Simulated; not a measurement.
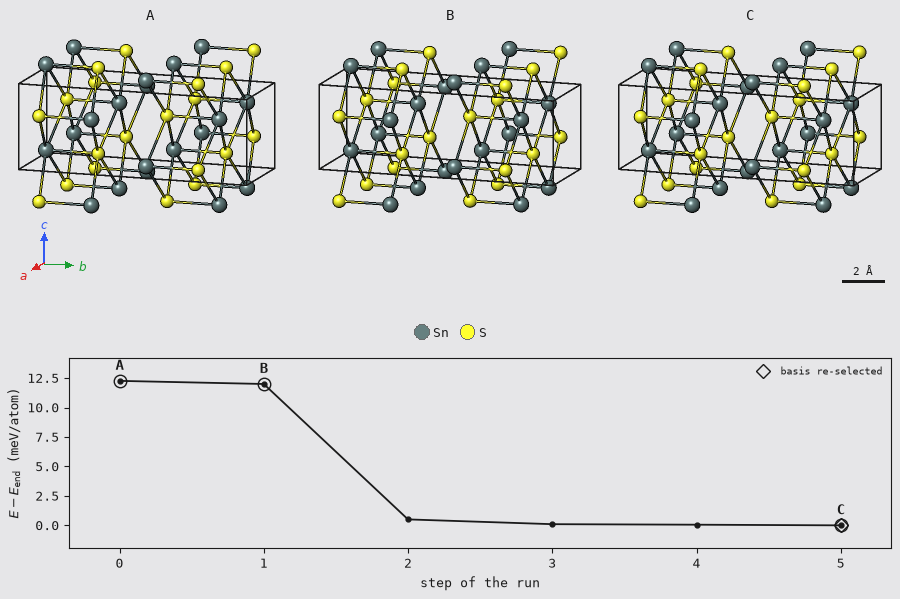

Frames of a relaxation of crystalline SnS (set up in Cmcm), marked on the history of the run. Style: ball-and-stick. Shown: the conventional cell (2 times the calculation's cell), slightly off an axis. Lengths and directions refer to the drawn axes.

Theory: DFT PBE, scalar-relativistic, plane waves, PAW. Settings: plane-wave cutoff 420 eV; k-point mesh 8 × 8 × 8; occupations gaussian; smearing width 0.02 eV; no spin polarisation; cell and atoms relaxed; force threshold 0.005 eV/Å; at most 80 steps.

What happens along the run?

Answer. The largest moves relative to the cell, 0.098 Å, are those of Sn atoms. Largest moves by element: Sn 0.098 Å, S 0.008 Å. Cell: a 4.148 → 4.118 Å (−0.7 %), b 11.480 → 11.820 Å (+3.0 %), c 4.177 → 4.119 Å (−1.4 %). Volume +0.8 %. Among the contacts that change: S–Sn 2.965 → 2.925 Å, S–Sn 2.629 → 2.600 Å. Bond angles that change, for instance: S–Sn–S 166.2° → 169.2°, Sn–S–Sn 166.2° → 169.2°. The space group stays Cmcm (No. 63). Over 4 accepted moves (5 points after the start) the energy falls by 12.3 meV per atom. The largest force component goes from 0.42 to 0.0019 eV/Å. The pressure goes from −1.38 to 0.00 GPa. At 1 point the geometry stayed and the basis and grid were re-selected for the new cell (energy shift of 0.1 meV per atom at most each time). The run took 38 s on 4 threads of Intel(R) Xeon(R) Platinum 8259CL CPU @ 2.50GHz (Skylake/Cascade Lake), with other jobs on the host, peak memory 0.63 GiB. From step 0 to 1: Sn atoms move most (0.20 Å), volume −0.2 %, energy −0.3 meV per atom. From step 1 to 5: Sn atoms move most (0.10 Å), volume +1.0 %, energy −12.0 meV per atom.
